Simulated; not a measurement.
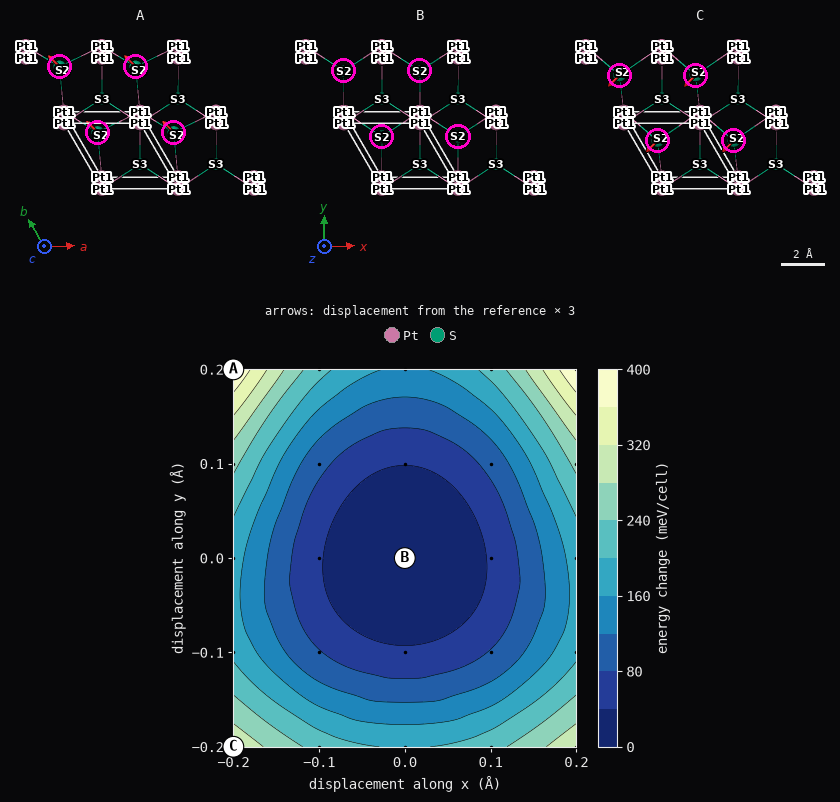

A scan of crystalline PtS$_{2}$ (P-3m1): S2 (one in each cell of 3 atoms) is moved over the plane of the Cartesian directions x and y, all else fixed. The map is interpolated between the computed points (dots). The lettered frames are marked on it. A ball-and-stick model of the cell of the calculation, repeated 2 × 2 × 1 with one cell outlined, seen nearly along the normal of the scanned plane. The ringed atoms are those of the scanned coordinates. Red arrows: displacements from the reference.

All numbers below come from DFT PBE, scalar-relativistic, plane waves, PAW. (plane-wave cutoff 420 eV; k-point mesh 12 × 12 × 8; occupations gaussian; smearing width 0.05 eV; no spin polarisation). Energies (free energies at the smearing named) are counted from the cell as listed in its source, which wasn't relaxed.

Where is the lowest point of the map, and what else does it tell?

In pairs of (displacement along x (Å); displacement along y (Å)): the lowest computed point lies at (0.00, 0.00) (0 meV/cell), the highest at (−0.20, 0.20), (0.20, 0.20) (398 meV/cell).  Over the ranges scanned the energy rises by about as much along both axes. The frames lie at A (−0.20, 0.20): 398 meV/cell, B (0.00, 0.00): 0 meV/cell, C (−0.20, −0.20): 311 meV/cell.

Limits of the set-up: without a dispersion correction the spacing of layers or molecules that only dispersion holds together is unreliable.

Time and hardware: 15 of the runs behind this (PBE single point; inputs of 3 atoms) needed 4.3 to 24 s of wall time each (median 22 s), on one thread of Intel Xeon 6975P-C (Granite Rapids). Launch command: `dft run input.yaml --threads 1 --pin off --max-ram 2560MiB --backend cpu --events-out ev --progress --plain --runs-dir out`. The hosts were shared, so the times are rough. The program was a development build.
